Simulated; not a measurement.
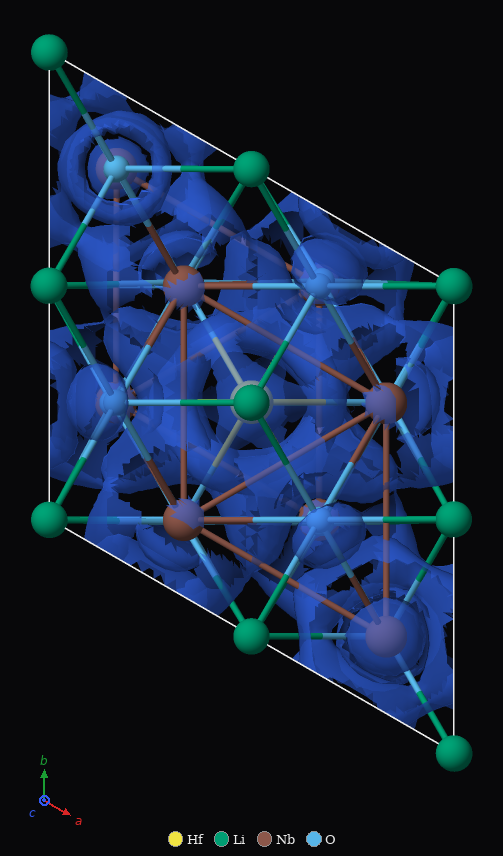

Hf on a lithium site in LiNbO2 (32-site supercell, charge +1 at the neutral defect's positions). Change of density from the neutral defect, for each electron removed, positive where density is lost: blue surfaces at +0.006, none at −0.006 1/Å³, in the supercell (defect at the centre) seen along the c axis (the regions close to the nuclei are left out). Cores are masked to 1.0 Å (Hf), 0.8 Å (Li), 1.0 Å (Nb) and 0.6 Å (O).

Host space group P6_3/mmc; k mesh 3×3×1, Gaussian smearing of 0.05 eV; spin-polarised; the charge is compensated by a uniform background, with no correction for the cell's size. Periodic copies of the defect are only 5.8 Å apart, so its states may overlap. The defect started at one place with small seeded moments; other sites and spin states weren't tried.

All numbers below come from DFT PBE, scalar-relativistic, plane waves, PAW.

The plotted fields are those of the smooth pseudo-waves, so they aren't physical inside the PAW spheres.

Q: Does the defect hold the charge?

A: The map is the change of the whole density, so it holds the host's screening as well as the carrier: under 10 % of it stands above the even share that like atoms far from the site hold, and about 25 % lies on the seven atoms within 2.2 Å of the site, out of 32. The largest shares are on six Nb atoms 3.1 Å from the site (30 % together). Shares are sums over atomic cells sized by the Bader volumes. Neither charge state keeps a moment in this calculation; in the one with an odd electron count both spins share partly filled bands, which isn't shown to be the ground state. The charged cell has no gap at its Fermi level and the moment changes by less than the charge: the charge is exchanged largely with partly filled bands or levels, so in this small cell it isn't a clean charge state of the defect, whatever the isolated defect does. The neutral cell has no gap at its Fermi level: its highest electrons sit in a partly filled band, so moments needn't be whole; PBE's narrow gaps, its spreading of carriers and the small cell can add to this.

Time and hardware: 4 timed runs behind this (inputs of 32 atoms) needed 3.3 s to 4.1 min of wall time each, on 4 threads of Arm Neoverse N1. Launch command: `dft run input.yaml --threads 4 --pin off --max-ram 10240MiB --backend cpu --events-out ev --progress --plain --runs-dir out`. The machines were shared, and the program was a development build.
